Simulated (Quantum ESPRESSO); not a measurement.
**Geometry relaxation, with input and output: MoW (part 1 of 2)**

The run: geometry relaxation of MoW (Cmmm, 2 atoms in the cell). Method and program: Kohn-Sham DFT of a periodic cell, PBEsol, GBRV 1.5 PBEsol, no spin polarisation (Quantum ESPRESSO 7.5).

The structure derives from a Materials Project entry.

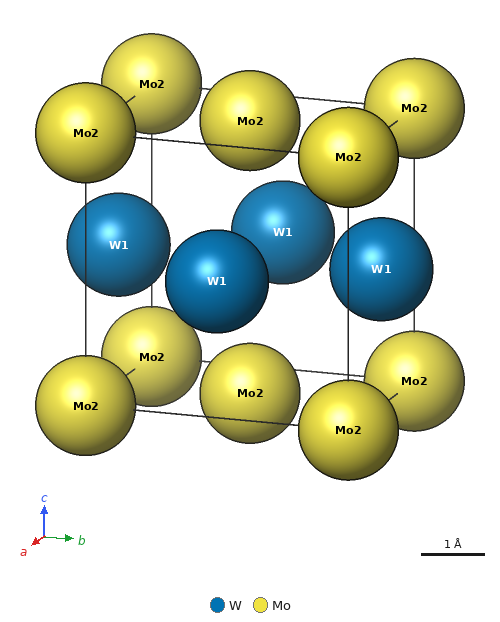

Figure 1. The input geometry (spheres-only view of the cell 2 times as large as that of the calculation, set on its symmetry axes, seen slightly off an axis; atoms are numbered from 1 in the order of the input). An atom can appear more than once, as a periodic image.

**Input**
```
&CONTROL
  calculation = 'relax'
  prefix = 'pwscf'
  outdir = './tmp'
  pseudo_dir = './pseudo'
  tprnfor = .true.
  tstress = .true.
  disk_io = 'low'
  nstep = 40
  forc_conv_thr = 0.0004
  etot_conv_thr = 1d-05
/
&SYSTEM
  ibrav = 0
  A = 2.73609715
  nat = 2
  ntyp = 2
  ecutwfc = 56
  ecutrho = 448
  nbnd = 21
  occupations = 'smearing'
  smearing = 'fd'
  degauss = 0.00367493
/
&ELECTRONS
  conv_thr = 4d-10
  electron_maxstep = 120
  mixing_beta = 0.5
/
&IONS
  ion_dynamics = 'bfgs'
/
ATOMIC_SPECIES
W    183.8400 w_pbesol_v1.2.uspp.F.UPF
Mo    95.9500 mo_pbesol_v1.uspp.F.UPF
CELL_PARAMETERS alat
   0.5772027137   -0.8166008981    0.0000000000
   0.5772027137    0.8166008981    0.0000000000
   0.0000000000    0.0000000000    1.6561765654
ATOMIC_POSITIONS alat
W      0.5772027137    0.0000000000    0.8280882827
Mo     0.0000000000    0.0000000000    0.0000000000
K_POINTS automatic
7 7 4 0 0 0
```

Launch command:
```bash
OMP_NUM_THREADS=1 mpirun -n 2 pw.x -nk 2 -in pw.in > pw.out
```

**Log**
```
This program is part of the open-source Quantum ESPRESSO suite
     for quantum simulation of materials; please cite
         "P. Giannozzi et al., J. Phys.:Condens. Matter 21 395502 (2009);
         "P. Giannozzi et al., J. Phys.:Condens. Matter 29 465901 (2017);
         "P. Giannozzi et al., J. Chem. Phys. 152 154105 (2020);
          URL
     in publications or presentations arising from this work. More details at

     Message from routine setup:
     using ibrav=0 with symmetry is DISCOURAGED, use correct ibrav instead

     K-points division:     npool     =       2
     Subspace diagonalization in iterative solution of the eigenvalue problem:
     a serial algorithm will be used

     G-vector sticks info
     --------------------
     sticks:   dense  smooth     PW     G-vecs:    dense   smooth      PW
     Sum         905     451    139                34589    12227    2165

     Using Slab Decomposition

     bravais-lattice index     =            0
     lattice parameter (alat)  =       5.1705  a.u.
     unit-cell volume          =     215.8072 (a.u.)^3
     number of atoms/cell      =            2
     number of atomic types    =            2
     number of electrons       =        28.00
     number of Kohn-Sham states=           21
     kinetic-energy cutoff     =      56.0000  Ry
     charge density cutoff     =     448.0000  Ry
     scf convergence threshold =      4.0E-10
     mixing beta               =       0.5000
     number of iterations used =            8  plain     mixing
     energy convergence thresh.=      1.0E-05
     force convergence thresh. =      4.0E-04
     Exchange-correlation= SLA  PW   PSX  PSC
                           (   1   4  10   8   0   0   0)
     nstep                     =           40

     celldm(1)=   5.170474  celldm(2)=   0.000000  celldm(3)=   0.000000
     celldm(4)=   0.000000  celldm(5)=   0.000000  celldm(6)=   0.000000

     crystal axes: (cart. coord. in units of alat)
               a(1) = (   0.577203  -0.816601   0.000000 )
               a(2) = (   0.577203   0.816601   0.000000 )
               a(3) = (   0.000000   0.000000   1.656177 )

     reciprocal axes: (cart. coord. in units 2 pi/alat)
               b(1) = (  0.866247 -0.612294  0.000000 )
               b(2) = (  0.866247  0.612294 -0.000000 )
               b(3) = ( -0.000000  0.000000  0.603800 )

     PseudoPot. # 1 for W  read from file:
     w_pbesol_v1.2.uspp.F.UPF
     Pseudo is Ultrasoft + core correction, Zval = 14.0
     Generated by new atomic code, or converted to UPF format
     Using radial grid of  923 points,  8 beta functions with:
                l(1) =   0
                l(2) =   0
                l(3) =   0
                l(4) =   1
                l(5) =   1
                l(6) =   2
                l(7) =   2
                l(8) =   3
     Q(r) pseudized with  6 coefficients,  rinner =    1.350   1.350   1.350
                                                       1.350   1.350   1.350
                                                       1.350

     PseudoPot. # 2 for Mo read from file:
     mo_pbesol_v1.uspp.F.UPF
     Pseudo is Ultrasoft + core correction, Zval = 14.0
     Generated by new atomic code, or converted to UPF format
     Using radial grid of  889 points,  6 beta functions with:
                l(1) =   0
                l(2) =   0
                l(3) =   1
                l(4) =   1
                l(5) =   2
                l(6) =   2
     Q(r) pseudized with  6 coefficients,  rinner =    1.000   1.000   1.000
                                                       1.000   1.000

     atomic species   valence    mass     pseudopotential
     W                14.00   183.84000     W ( 1.00)
     Mo               14.00    95.95000     Mo( 1.00)

      8 Sym. Ops., with inversion, found

   Cartesian axes

     site n.     atom                  positions (alat units)
         1        W      tau(   1) = (   0.5772027   0.0000000   0.8280883  )
         2        Mo     tau(   2) = (   0.0000000   0.0000000   0.0000000  )

     number of k points=    48  Fermi-Dirac smearing, width (Ry)=  0.0037
                       cart. coord. in units 2pi/alat
        k(    1) = (   0.0000000   0.0000000   0.0000000), wk =   0.0102041
        k(    2) = (   0.0000000   0.0000000   0.1509501), wk =   0.0204082
        k(    3) = (   0.0000000   0.0000000  -0.3019002), wk =   0.0102041
        k(    4) = (   0.1237495   0.0874706   0.0000000), wk =   0.0408163
        k(    5) = (   0.1237495   0.0874706   0.1509501), wk =   0.0816327
        k(    6) = (   0.1237495   0.0874706  -0.3019002), wk =   0.0408163
        k(    7) = (   0.2474991   0.1749412   0.0000000), wk =   0.0408163
        k(    8) = (   0.2474991   0.1749412   0.1509501), wk =   0.0816327
        k(    9) = (   0.2474991   0.1749412  -0.3019002), wk =   0.0408163
        k(   10) = (   0.3712486   0.2624118   0.0000000), wk =   0.0408163
        k(   11) = (   0.3712486   0.2624118   0.1509501), wk =   0.0816327
        k(   12) = (   0.3712486   0.2624118  -0.3019002), wk =   0.0408163
        k(   13) = (   0.2474991   0.0000000   0.0000000), wk =   0.0204082
        k(   14) = (   0.2474991   0.0000000   0.1509501), wk =   0.0408163
        k(   15) = (   0.2474991   0.0000000  -0.3019002), wk =   0.0204082
        k(   16) = (   0.3712486   0.0874706   0.0000000), wk =   0.0408163
        k(   17) = (   0.3712486   0.0874706   0.1509501), wk =   0.0816327
        k(   18) = (   0.3712486   0.0874706  -0.3019002), wk =   0.0408163
        k(   19) = (   0.4949982   0.1749412   0.0000000), wk =   0.0408163
        k(   20) = (   0.4949982   0.1749412   0.1509501), wk =   0.0816327
        k(   21) = (   0.4949982   0.1749412  -0.3019002), wk =   0.0408163
        k(   22) = (  -0.2474991  -0.3498824   0.0000000), wk =   0.0408163
        k(   23) = (  -0.2474991  -0.3498824   0.1509501), wk =   0.0816327
        k(   24) = (  -0.2474991  -0.3498824  -0.3019002), wk =   0.0408163
        k(   25) = (  -0.1237495  -0.2624118   0.0000000), wk =   0.0408163
        k(   26) = (  -0.1237495  -0.2624118   0.1509501), wk =   0.0816327
        k(   27) = (  -0.1237495  -0.2624118  -0.3019002), wk =   0.0408163
        k(   28) = (  -0.0000000  -0.1749412   0.0000000), wk =   0.0204082
        k(   29) = (  -0.0000000  -0.1749412   0.1509501), wk =   0.0408163
        k(   30) = (  -0.0000000  -0.1749412  -0.3019002), wk =   0.0204082
        k(   31) = (   0.4949982   0.0000000   0.0000000), wk =   0.0204082
        k(   32) = (   0.4949982   0.0000000   0.1509501), wk =   0.0408163
        k(   33) = (   0.4949982   0.0000000  -0.3019002), wk =   0.0204082
        k(   34) = (   0.6187477   0.0874706   0.0000000), wk =   0.0408163
        k(   35) = (   0.6187477   0.0874706   0.1509501), wk =   0.0816327
        k(   36) = (   0.6187477   0.0874706  -0.3019002), wk =   0.0408163
        k(   37) = (  -0.1237495  -0.4373530   0.0000000), wk =   0.0408163
        k(   38) = (  -0.1237495  -0.4373530   0.1509501), wk =   0.0816327
        k(   39) = (  -0.1237495  -0.4373530  -0.3019002), wk =   0.0408163
        k(   40) = (  -0.0000000  -0.3498824   0.0000000), wk =   0.0204082
        k(   41) = (  -0.0000000  -0.3498824   0.1509501), wk =   0.0408163
        k(   42) = (  -0.0000000  -0.3498824  -0.3019002), wk =   0.0204082
        k(   43) = (   0.7424973  -0.0000000   0.0000000), wk =   0.0204082
        k(   44) = (   0.7424973  -0.0000000   0.1509501), wk =   0.0408163
        k(   45) = (   0.7424973  -0.0000000  -0.3019002), wk =   0.0204082
        k(   46) = (  -0.0000000  -0.5248236   0.0000000), wk =   0.0204082
        k(   47) = (  -0.0000000  -0.5248236   0.1509501), wk =   0.0408163
        k(   48) = (  -0.0000000  -0.5248236  -0.3019002), wk =   0.0204082

     Dense  grid:    34589 G-vectors     FFT dimensions: (  36,  36,  60)

     Smooth grid:    12227 G-vectors     FFT dimensions: (  25,  25,  45)

     Initial potential from superposition of free atoms

     starting charge      27.8987, renormalised to      28.0000

     negative rho (up, down):  6.259E-02 0.000E+00
     Starting wfcs are   26 randomized atomic wfcs

     Self-consistent Calculation

     iteration #  1     ecut=    56.00 Ry     beta= 0.50
     Davidson diagonalization with overlap
     ethr =  1.00E-02,  avg # of iterations =  2.3

     Threshold (ethr) on eigenvalues was too large:
     Diagonalizing with lowered threshold

     Davidson diagonalization with overlap
     ethr =  4.16E-04,  avg # of iterations =  1.9

     negative rho (up, down):  6.426E-02 0.000E+00

     total energy              =    -298.35770834 Ry
     estimated scf accuracy    <       0.12232194 Ry

     iteration #  2     ecut=    56.00 Ry     beta= 0.50
     Davidson diagonalization with overlap
     ethr =  4.37E-04,  avg # of iterations =  2.0

     negative rho (up, down):  6.512E-02 0.000E+00

     total energy              =    -298.33736894 Ry
     estimated scf accuracy    <       0.21677779 Ry

     iteration #  3     ecut=    56.00 Ry     beta= 0.50
     Davidson diagonalization with overlap
     ethr =  4.37E-04,  avg # of iterations =  1.8

     negative rho (up, down):  6.628E-02 0.000E+00

     total energy              =    -298.37510647 Ry
     estimated scf accuracy    <       0.08988948 Ry

     iteration #  4     ecut=    56.00 Ry     beta= 0.50
     Davidson diagonalization with overlap
     ethr =  3.21E-04,  avg # of iterations =  1.0

     negative rho (up, down):  6.716E-02 0.000E+00

     total energy              =    -298.38443189 Ry
     estimated scf accuracy    <       0.00046733 Ry

     iteration #  5     ecut=    56.00 Ry     beta= 0.50
     Davidson diagonalization with overlap
     ethr =  1.67E-06,  avg # of iterations =  3.3

     negative rho (up, down):  6.720E-02 0.000E+00

     total energy              =    -298.38448468 Ry
     estimated scf accuracy    <       0.00001921 Ry

     iteration #  6     ecut=    56.00 Ry     beta= 0.50
     Davidson diagonalization with overlap
     ethr =  6.86E-08,  avg # of iterations =  2.6

     negative rho (up, down):  6.712E-02 0.000E+00

     total energy              =    -298.38448841 Ry
     estimated scf accuracy    <       0.00000067 Ry

     iteration #  7     ecut=    56.00 Ry     beta= 0.50
     Davidson diagonalization with overlap
     ethr =  2.39E-09,  avg # of iterations =  3.3

     negative rho (up, down):  6.708E-02 0.000E+00

     total energy              =    -298.38448861 Ry
     estimated scf accuracy    <       0.00000003 Ry

     iteration #  8     ecut=    56.00 Ry     beta= 0.50
     Davidson diagonalization with overlap
     ethr =  1.14E-10,  avg # of iterations =  2.6

     negative rho (up, down):  6.707E-02 0.000E+00

     total energy              =    -298.38448862 Ry
     estimated scf accuracy    <          1.9E-09 Ry

     iteration #  9     ecut=    56.00 Ry     beta= 0.50
     Davidson diagonalization with overlap
     ethr =  6.75E-12,  avg # of iterations =  3.5

     negative rho (up, down):  6.707E-02 0.000E+00

     End of self-consistent calculation

          k = 0.0000 0.0000 0.0000 (  1533 PWs)   bands (ev):

   -52.6013 -39.6235 -16.9633 -16.4319 -16.2124 -13.6084 -13.2459 -13.0759
    12.8969  15.9191  18.0892  20.1168  20.1457  20.3671  22.4246  23.0475
    23.2635  23.6666  24.4144  26.7553  32.4048

          k = 0.0000 0.0000 0.1510 (  1514 PWs)   bands (ev):

   -52.6012 -39.6243 -16.9121 -16.4274 -16.2124 -13.6821 -13.2538 -13.0758
    13.5037  16.0657  18.3361  19.7553  20.0022  20.9126  21.0088  22.7845
    23.2517  23.4887  24.2392  25.3291  34.2167

          k = 0.0000 0.0000-0.3019 (  1512 PWs)   bands (ev):

   -52.6011 -39.6252 -16.8587 -16.4229 -16.2123 -13.7580 -13.2617 -13.0758
    14.4121  16.0302  18.9870  18.9945  19.6384  19.7889  22.5122  22.5681
    23.1815  23.1933  23.2469  24.0683  35.9546

          k = 0.1237 0.0875 0.0000 (  1514 PWs)   bands (ev):

   -52.5883 -39.5996 -16.9228 -16.5547 -16.2836 -13.6097 -13.3893 -13.1412
    13.5941  16.5250  18.2574  19.8348  20.1199  20.8329  20.9655  22.8686
    22.9901  23.6119  24.7120  28.0499  31.7129

          k = 0.1237 0.0875 0.1510 (  1520 PWs)   bands (ev):

   -52.5882 -39.6003 -16.8860 -16.5563 -16.2830 -13.6647 -13.3853 -13.1419
    14.1422  16.6699  18.4428  19.5172  19.8476  19.9592  21.5865  22.6102
    22.9740  23.5847  24.3708  26.4235  33.6118

          k = 0.1237 0.0875-0.3019 (  1524 PWs)   bands (ev):

   -52.5882 -39.6010 -16.8458 -16.5605 -16.2825 -13.7152 -13.3861 -13.1428
    15.0227  16.5318  19.0107  19.0290  19.1549  19.2099  22.3474  22.5935
    23.4883  23.7828  23.9032  24.2814  36.3669

          k = 0.2475 0.1749 0.0000 (  1515 PWs)   bands (ev):

   -52.5592 -39.5455 -16.9286 -16.8299 -16.3291 -13.8016 -13.6142 -13.1816
    15.2600  17.4815  18.7509  19.2420  19.2521  19.3848  22.4469  22.8692
    23.4243  24.0744  24.2668  30.4713  30.9411

          k = 0.2475 0.1749 0.1510 (  1530 PWs)   bands (ev):

   -52.5591 -39.5458 -16.9450 -16.8212 -16.3308 -13.7886 -13.6148 -13.1786
    15.3998  17.2282  18.4234  18.8227  19.6201  19.8752  22.8263  22.9907
    23.3467  23.8038  24.3613  28.2797  32.2754

          k = 0.2475 0.1749-0.3019 (  1532 PWs)   bands (ev):
```

Timing: the PBEsol relaxation behind this (2 atoms in its input) took 17 s on 2 MPI ranks of Arm Neoverse V1. The host was shared with other jobs, which can slow a run.
